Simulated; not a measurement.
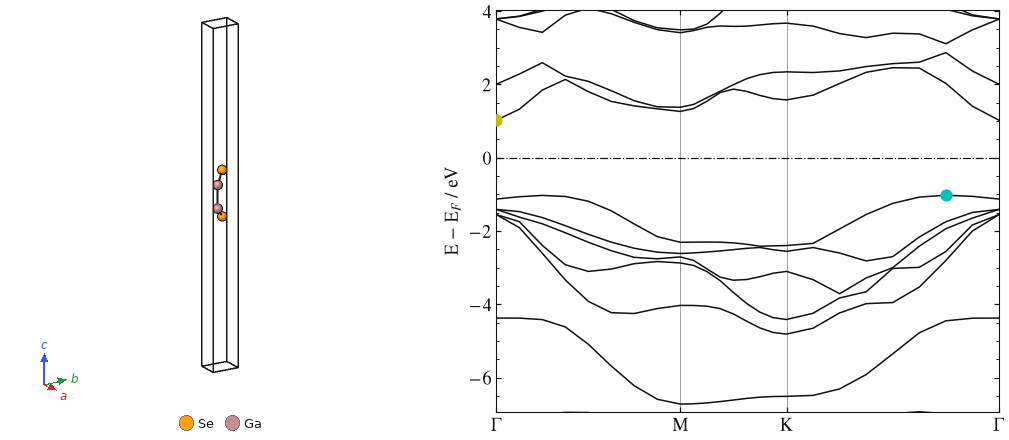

Band structure of GaSe (slab), 4 atoms in the cell, in a field of 0.2 V/Å along the normal, beside the structure. Level of theory: DFT PBE+D3(BJ), scalar-relativistic, plane waves, PAW, no spin polarisation, 12×12×1 k mesh, 420 eV cutoff, Gaussian smearing of 0.02 eV. Energies are counted from the Fermi level.

The bands leave a gap. The gap along this path is 2.05 eV and indirect, from the valence-band top between K and Γ to the conduction-band bottom at Γ; the smallest direct gap is 2.15 eV, at Γ. The top valence band spans 1.4 eV and the lowest conduction band 1.4 eV. The direct gaps are 2.15 eV at Γ, 3.57 eV at M and 3.97 eV at K.

The PBE+D3(BJ) single point behind this took 65 s of wall time on 2 threads of Intel Xeon at 2.5 GHz (Skylake/Cascade Lake). Shared host; development build.
